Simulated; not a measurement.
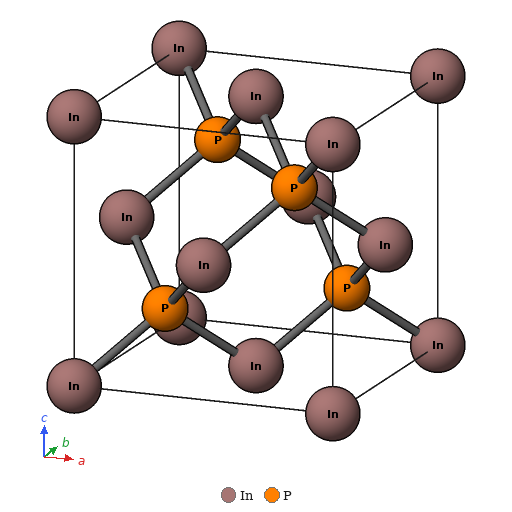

System: InP, space group F-43m (No. 216). The picture shows the conventional cell.

The given structure:
```
CELL_PARAMETERS angstrom
0.00000 2.95344 2.95344
2.95344 0.00000 2.95344
2.95344 2.95344 0.00000
ATOMIC_POSITIONS crystal
In 0.00000 0.00000 0.00000
P 0.75000 0.75000 0.75000
```

Method: plane-wave density functional theory, PAW datasets, Gaussian smearing 0.05 eV: harmonic lattice thermodynamics at fixed volume from displacements in the supercell given; kB is Boltzmann's constant. Level: r2SCAN, no spin polarisation.

PAW set soft_2; wave cutoff 500 eV; k mesh of unit cell 8×8×8; supercell (2, 2, 2).

Predict the phonon free energy and phonon entropy against temperature. The temperature takes the values 100, 200, 300, 400, 500, 600, 700, 800, 900, 1000 K.

The phonon free energy falls from 33 meV/atom at temperature 100 K to −372 meV/atom at 1000 K. The phonon entropy rises from 1.400 kB/atom at temperature 100 K to 7.341 kB/atom at 1000 K. The zero point phonon energy is 38 meV/atom.

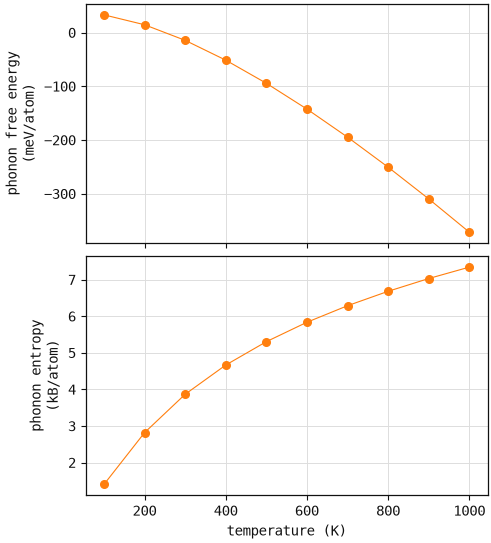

The r2SCAN phonon run behind this needed 2.2 min on 4 threads of Arm Neoverse V2, with a peak memory of 3.1 GiB. Launch command: `dft run input.yaml --threads 4 --pin off --max-ram 7168MiB --backend cpu --events-out ev --progress --plain --runs-dir out`. The host was shared, so the time is rough. The program was a development build.
